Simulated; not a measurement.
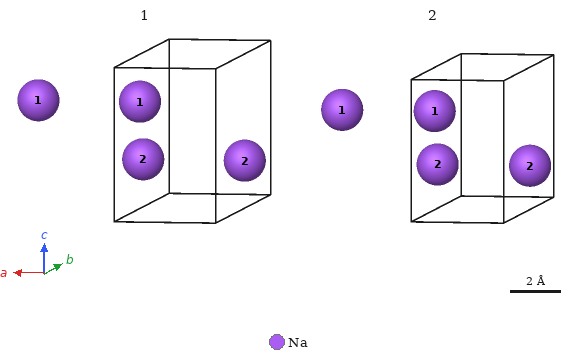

Two geometries of solid Na (a generated structure, set up in Cmcm), drawn at one scale. One is the start of a relaxation, the other its converged end. The picture is a spheres-only view of the cell of the calculation, repeated 2 × 1 × 1 with one cell outlined, seen from a free direction.

Method: DFT PBEsol, scalar-relativistic, plane waves, PAW. Set-up: plane-wave cutoff 420 eV; k-point mesh 12 × 12 × 6; occupations gaussian; smearing width 0.1 eV; no spin polarisation; cell and atoms relaxed; force threshold 0.01 eV/Å; at most 60 steps.

Which geometry has the lower energy?

Structure 2 is the relaxed one. Case: Rb → Na on all its sites, cell and atoms relaxed. No atom moves by more than 0.005 Å relative to the cell. The drawn cell changes as follows: a = b 4.094 → 3.730 Å (−8.9 %), c 6.588 → 6.079 Å (−7.7 %); the volume changes by −23.4 %. Some distances before and after: Na1–Na1 4.094 → 3.730 Å, Na1–Na1 (another image) 4.068 → 3.711 Å, Na1–Na2 4.044 → 3.715 Å, Na1–Na2 (another image) 4.055 → 3.727 Å. The space group stays Cmcm (No. 63). Over 4 accepted moves (5 points after the start) the energy falls by 56.0 meV per atom. The pressure goes from −1.29 to −0.03 GPa. The SCF was repeated once at an unchanged geometry on a basis and grid sized afresh for the cell, which shifted the energy by 0.2 meV per atom at most.

Time and hardware: the PBEsol cell relaxation behind this (2 atoms in its input) took 61 s (wall time) on one thread (processor not recorded). The program was a development build.
